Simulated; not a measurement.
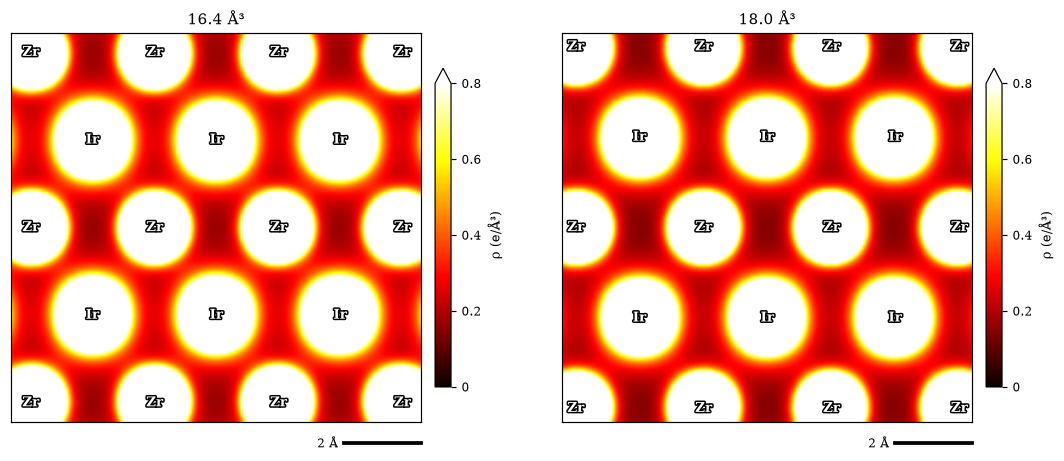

ZrIr. The valence pseudo-density of cells scaled evenly to different volumes (given per atom above each panel), on the (101̄) plane of each (indices in the axes of the cell below), at one length scale and on one colour scale.

Computed without spin polarisation.

The calculation used an electronic-structure code, DFT PBE, scalar-relativistic, plane waves, PAW.

The density is the valence pseudo-density of a PAW calculation; it isn't the true density close to the nuclei.

The largest cell:

```cif
data_structure
_symmetry_space_group_name_H-M 'P 1'
_symmetry_Int_Tables_number 1
_cell_length_a 3.3045
_cell_length_b 3.3045
_cell_length_c 3.3045
_cell_angle_alpha 90.000
_cell_angle_beta 90.000
_cell_angle_gamma 90.000
_cell_volume 36.08
loop_
_atom_site_label
_atom_site_type_symbol
_atom_site_fract_x
_atom_site_fract_y
_atom_site_fract_z
_atom_site_occupancy
Zr1 Zr 0.50000 0.50000 0.50000 1
Ir1 Ir 0.00000 0.00000 0.00000 1
```

| volume (Å³/atom) | Zr–Ir contact in the plane (Å) | ρ at its midpoint (e/Å³) | pressure (GPa) | 
| --- | --- | --- | --- |
| 16.42 | 2.773 | 0.351 | 22.0 | 
| 17.50 | 2.833 | ? | ? | 
| 18.04 | 2.862 | 0.306 | 0.0 | 

> Estimate the missing row, and compare with the calculation.

Over the known rows ln ρ falls by 1.54 per Å of Zr–Ir distance (the line through the two), which gives 0.320 e/Å³ at 2.833 Å; the calculation gives 0.320 e/Å³. For the pressure, a straight line in volume between the neighbouring rows gives 7.3 GPa; the calculation gives 6.2, lower because pressure rises ever faster on compression.

Time and hardware: 3 timed runs behind this (PBE single point; inputs of 2 atoms) needed 2.9 to 16 s of wall time each, on one thread of Arm Neoverse V2. Launch command: `dft run input.yaml --threads 1 --pin off --max-ram 2560MiB --backend cpu --events-out ev --progress --plain --runs-dir out`. The hosts were shared with other jobs. The program was a development build.
